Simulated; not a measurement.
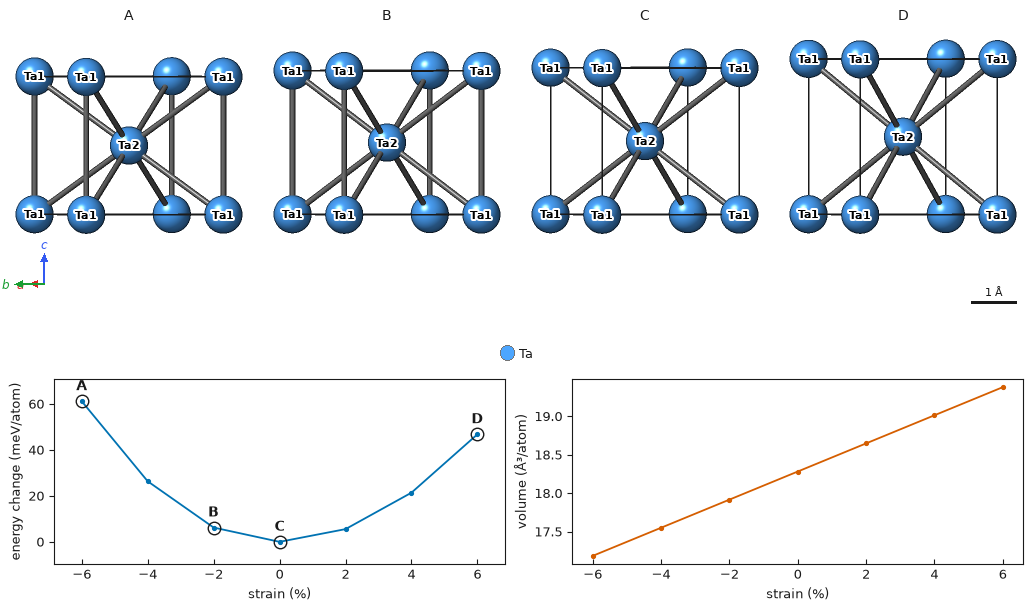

Members of a series of calculations on crystalline Ta (set up in Im-3m), marked on the first curve. A ball-and-stick model of the cell of the calculation, seen from a free direction.

Level of theory: DFT PBE, scalar-relativistic, plane waves, PAW. Settings: plane-wave cutoff 420 eV; k-point mesh 16 × 16 × 16; occupations gaussian; smearing width 0.1 eV; no spin polarisation.

Describe the series.

Strain along c alone, the other axes held, atoms relaxed. A (strain −6.0 %): energy change 61.2 meV/atom, volume 17.18 Å³ per atom. B (strain −2.0 %): energy change 6.2 meV/atom, volume 17.92 Å³ per atom. C (strain 0.0 %): energy change 0.0 meV/atom, volume 18.28 Å³ per atom. D (strain 6.0 %): energy change 46.8 meV/atom, volume 19.38 Å³ per atom. The rest compares A with D. The volume changes by +12.8 %, with a = b unchanged at 3.319 Å, c 3.120 → 3.518 Å (+12.8 %). Among the bonded contacts that change: Ta–Ta 3.120 → 3.518 Å, Ta–Ta 2.818 → 2.933 Å.

Timing: 7 of the runs behind this (PBE single point; inputs of 2 atoms) took 2.4 to 19 s of wall time each (median 11 s), on one thread of AMD EPYC 7R43 (Zen 3) or Intel Xeon 6975P-C (Granite Rapids). The hosts were shared, so the times are rough. The program was a development build.
